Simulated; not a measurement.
## Single-point calculation, with input and output: GaP

- system: GaP (C222₁, 4 atoms in the cell)
- method: DFT, LDA, plane waves, PAW

The structure derives from an entry of the Crystallography Open Database.

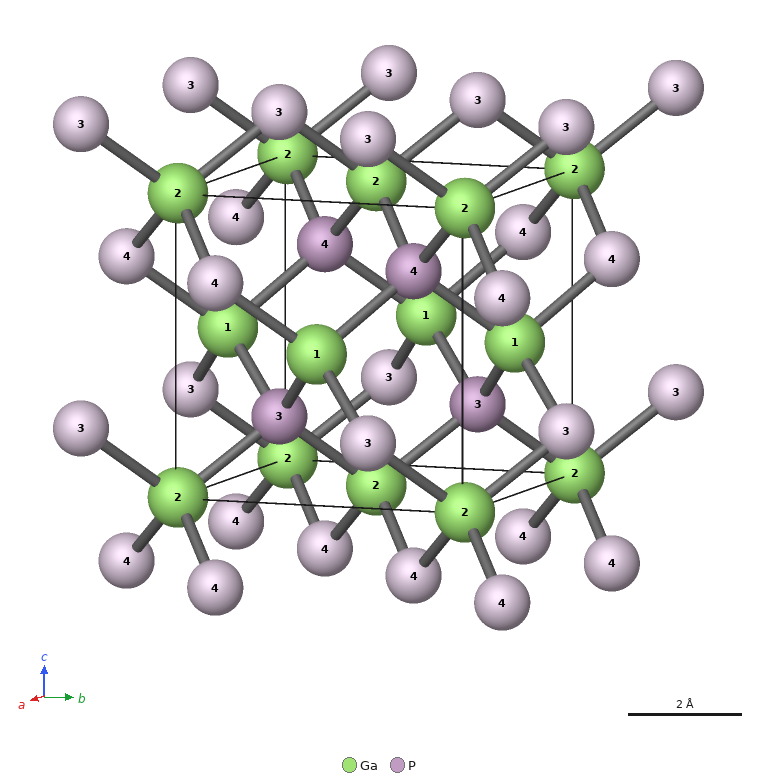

Figure 1. The structure (ball-and-stick view of the cell 2 times as large as that of the calculation, set on its symmetry axes, seen slightly off an axis; neighbours outside the cell are drawn fainter; atoms are numbered from 1 in the order of the input). An atom can appear more than once, as a periodic image. Near neighbours in the periodic cell (some may lie outside the picture): Ga has 4 P at 2.35 to 2.38 Å; P has 4 Ga at 2.35 to 2.38 Å.

### What the run reported

| quantity | value |
| --- | --- |
| outcome | refused by the program |
| space group (tolerance 0.01 Å) | C222₁ (20) |
| hardware | 2 threads of Intel Xeon (Granite Rapids), 192 GiB of memory available, shared host |

A setting was made wrong on purpose: a value of the wrong type (`magnetization.spin_polarized`). The program refused the input: “YAML parse error: error: line 25 column 19: invalid boolean (strict mode expects true/false) --> <input>:25:19 | 23 | stress: true 24 | magnetization: 25 | spin_polarized: 2.5 | ^ invalid boolean (strict mode expects true/false)”

### Input file
```yaml
crystal:
  lattice:
    - [0.0, -2.72525, -2.72525]
    - [0.0, 2.72525, -2.72525]
    - [5.4505, 0.0, 0.0]
  atoms:
    - { symbol: Ga, position: [0.5220163288, 0.4779836712, 0.5] }
    - { symbol: Ga, position: [-0.0220163288, 0.0220163288, 0.0] }
    - { symbol: P, position: [0.0161965221, 0.5161965221, 0.25] }
    - { symbol: P, position: [0.4838034779, -0.0161965221, 0.75] }
basis:
  ecutwfc: 420
kpoints:
  mp_grid: { grid: [8, 8, 6] }
hamiltonian:
  xc: lda
scf:
  occupations: { method: gaussian, width: 0.05 }
  max_iter: 80
output:
  forces: true
  eigenvalues: true
  stress: true
magnetization:
  spin_polarized: 2.5
```

Command:
```bash
dft run input.yaml --threads 2 --pin off --max-ram 5120MiB --backend cpu --events-out ev --progress --plain --runs-dir out
```

### What the program printed
```
Error: YAML parse error: error: line 25 column 19: invalid boolean (strict mode expects true/false)
  --> <input>:25:19
   |
23 |   stress: true
24 | magnetization:
25 |   spin_polarized: 2.5
   |                   ^ invalid boolean (strict mode expects true/false)
```

The run behind this (4 atoms in its input) lasted 0.02 s of wall time on 2 threads of Intel Xeon 6975P-C (Granite Rapids). The machine was shared with other jobs. The program was a development build.
